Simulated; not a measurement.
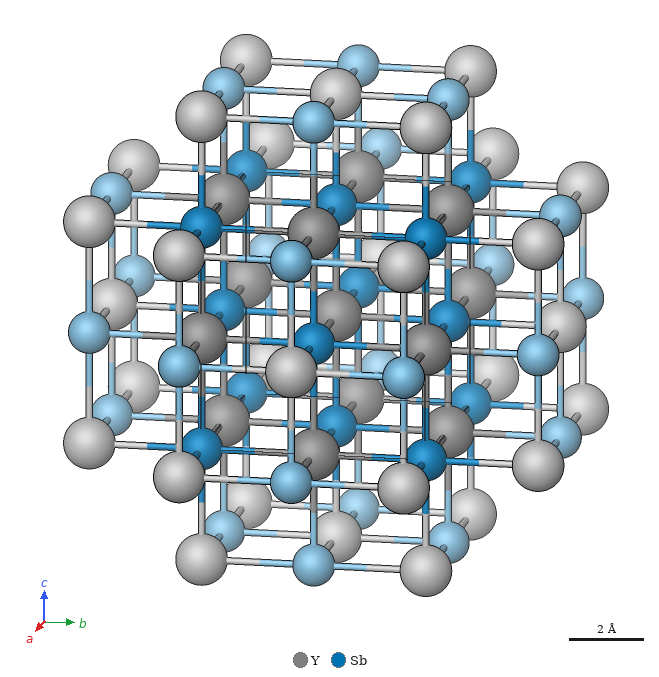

The image is a ball-and-stick drawing of a crystal, viewed slightly off an axis. The lines enclose the conventional unit cell; boundary atoms appear with their images. Every bond is drawn to its end, so some atoms lie outside the box, in fainter colours.

YSb, rock salt (NaCl type), space group Fm-3m (No. 225), a = 6.204 Å, b = 6.204 Å, c = 6.204 Å, α = 90.00°, β = 90.00°, γ = 90.00°. Its origin is a structure as deposited in the Crystallography Open Database. Earlier steps of the study may have refined or changed the cell and positions. It was the input of a calculation with the program.

This one geometry was computed with an electronic-structure code (DFT, plane waves, PAW) at four levels of theory: PBE, PBE with spin-orbit coupling, LDA and r2SCAN.

Q: Which level gives the highest pressure at this volume, and what does that say about its equilibrium volume?

A: Highest: PBE (0.0 GPa), PBE with spin-orbit coupling (0.0 GPa) and r2SCAN (0.1 GPa), which points to the largest equilibrium volume. Lowest, with the smallest volume: LDA (-4.3 GPa). Levels within 0.5 GPa of each other can't be told apart.

Q: How does the band gap change with the level of theory?

A: All levels give a metal.

Q: Collect the results in a table.

A:
| level | cutoff (eV) | k-mesh of the run's cell | gap (eV) | pressure (GPa) |
| --- | --- | --- | --- | --- |
| PBE | 420 | 12×12×12 | metal | 0.0 |
| PBE with spin-orbit coupling | 420 | 12×12×12 | metal | 0.0 |
| LDA | 420 | 12×12×12 | metal | -4.3 |
| r2SCAN | 500 | 12×12×12 | metal | 0.1 |

Gaps are taken on the k-mesh, the band path or extra points of each run.

Wall time of the runs with 2 atoms in the input: PBE single point, 21 s; LDA single point, 22 s; r2SCAN single point, 40 s; PBE single point with spin-orbit coupling, 42 s. They ran on one thread of Arm Neoverse V1. Launch command: `dft run input.yaml --threads 1 --pin off --max-ram 2560MiB --backend cpu --events-out ev --progress --plain --runs-dir out`. This isn't a like-for-like benchmark. The hosts were shared, and the program was a development build.
